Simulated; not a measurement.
Consider TiCo.

The calculation's input:

```
crystal:
  lattice:
    - [2.9281227323, 0.0, 0.0]
    - [0.0, 2.9281227323, 0.0]
    - [0.0, 0.0, 3.1055554296]
  atoms:
    - { symbol: Ti, position: [0.0, 0.0, 0.0], spin: -1.0 }
    - { symbol: Co, position: [0.5, 0.5, 0.5], spin: 2.0 }
magnetization:
  spin_polarized: true
kpoints:
  mp_grid: { grid: [10, 10, 9] }
scf:
  occupations: { method: fermi_dirac, width: 0.05 }
  lower_state_search: "off"
hamiltonian:
  xc: lda
  pseudopotentials: { kind: paw }
output:
  forces: true
  stress: true
  eigenvalues: true
  write_density: true
  write_potential: true
  elf: true
  volumetric_format: npy
```

Run with:

```sh
dft run input.yaml --threads 3 --pin off --max-ram 6144MiB --backend cpu --events-out ev --progress --plain --runs-dir out
```

Below, planes, directions and counts refer to the conventional cell (a = 2.93 Å, b = 2.93 Å, c = 3.11 Å, α = 90.00°, β = 90.00°, γ = 90.00°).

Space group P4/mmm; a cell that goes back to a database of computed crystals (as listed there, or changed since), not necessarily the ambient phase; computed pressure about −15 GPa in this cell; the program warned that a starting moment wasn't kept; spin-polarised, but the moments vanished.

The calculation used DFT, LDA, PAW with the program's default frozen-core files, scalar-relativistic.

**What will maps of the valence pseudo-density and electron localisation function show?**

Ti–Co (2.59 Å): ρ is about 0.29 e/Å³ halfway; the ELF is about 0.25 at the midpoint: no localised pair shows between them.

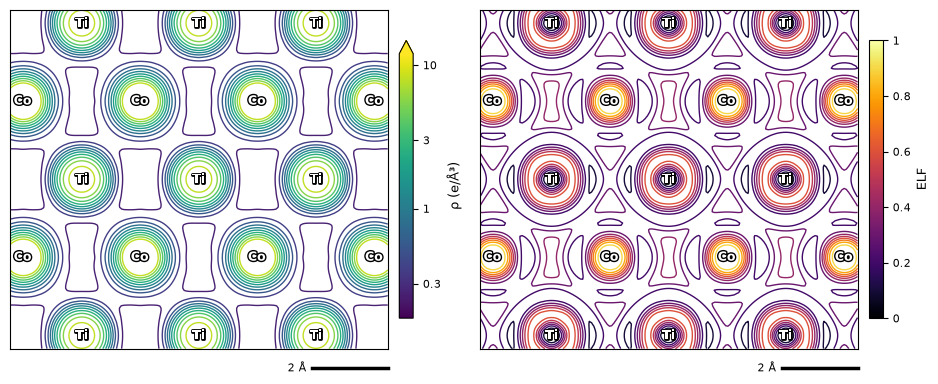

Computed valence pseudo-density and electron localisation function on the (110) plane of the conventional cell, in this order. 

Core electrons are frozen (PAW), and the valence fields are smoothed inside the atomic spheres.

Cost: the run behind this (2 atoms in its input) took 4.7 s (wall time) on 3 threads of Intel Xeon Platinum 8488C (Sapphire Rapids), with a peak memory of 0.43 GiB. The host was shared, and the program was a development build.
